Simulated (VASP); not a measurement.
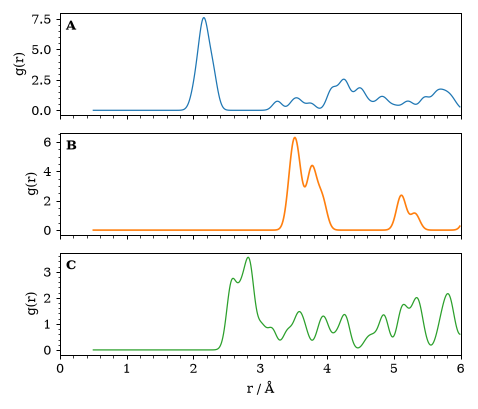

Element-resolved g(r), computed from the atomic positions of ZrO2, each distance broadened by a Gaussian of σ = 0.07 Å. It is based on the geometry relaxed with VASP Kohn-Sham DFT of a periodic cell, BLYP with D4, VASP PAW PBE potentials, recommended (VASP 6.6.1).

```cif
data_structure
_symmetry_space_group_name_H-M 'P 1'
_symmetry_Int_Tables_number 1
_cell_length_a 5.3214
_cell_length_b 5.0993
_cell_length_c 5.1293
_cell_angle_alpha 90.000
_cell_angle_beta 90.000
_cell_angle_gamma 90.000
_cell_volume 139.19
loop_
_atom_site_label
_atom_site_type_symbol
_atom_site_fract_x
_atom_site_fract_y
_atom_site_fract_z
_atom_site_occupancy
Zr1 Zr 0.53028 0.73421 0.25061 1
Zr2 Zr 0.46972 0.26579 0.75061 1
Zr3 Zr 0.03028 0.26579 0.25061 1
Zr4 Zr 0.96972 0.73421 0.75061 1
O1 O 0.72774 0.46369 0.49918 1
O2 O 0.27226 0.53631 0.99918 1
O3 O 0.22774 0.53631 0.49918 1
O4 O 0.77226 0.46369 0.99918 1
O5 O 0.86524 0.93376 0.39420 1
O6 O 0.13476 0.06624 0.89420 1
O7 O 0.36524 0.06624 0.39420 1
O8 O 0.63476 0.93376 0.89420 1
```

The panels are unlabelled. Name the pair for each.

Answer. panel A is Zr–O (first distance 2.04 Å); panel B is Zr–Zr (first distance 3.47 Å); panel C is O–O (first distance 2.56–2.58 Å).

Tabulate the first and second shells, merging distances less than 0.12 Å apart and averaging over sites.

Answer.
| pair | first shell (Å) | neighbours in it | second shell (Å) | neighbours in the second |
| --- | --- | --- | --- | --- |
| Zr–O | 2.04–2.29 | 7 O per Zr | 3.26 | 1 |
| Zr–Zr | 3.47–3.58 | 6 Zr per Zr | 3.75–3.80 | 4 |
| O–O | 2.56–2.85 | 7 O per O | 3.02 | 1 |

The BLYP+D4 cell relaxation behind this (12 atoms in its input) took 27 min of wall time on one MPI rank of Intel Xeon 6975P-C (Granite Rapids). Command: `mpirun -np 1 vasp_std > vasp.out`. The host was shared with other jobs.
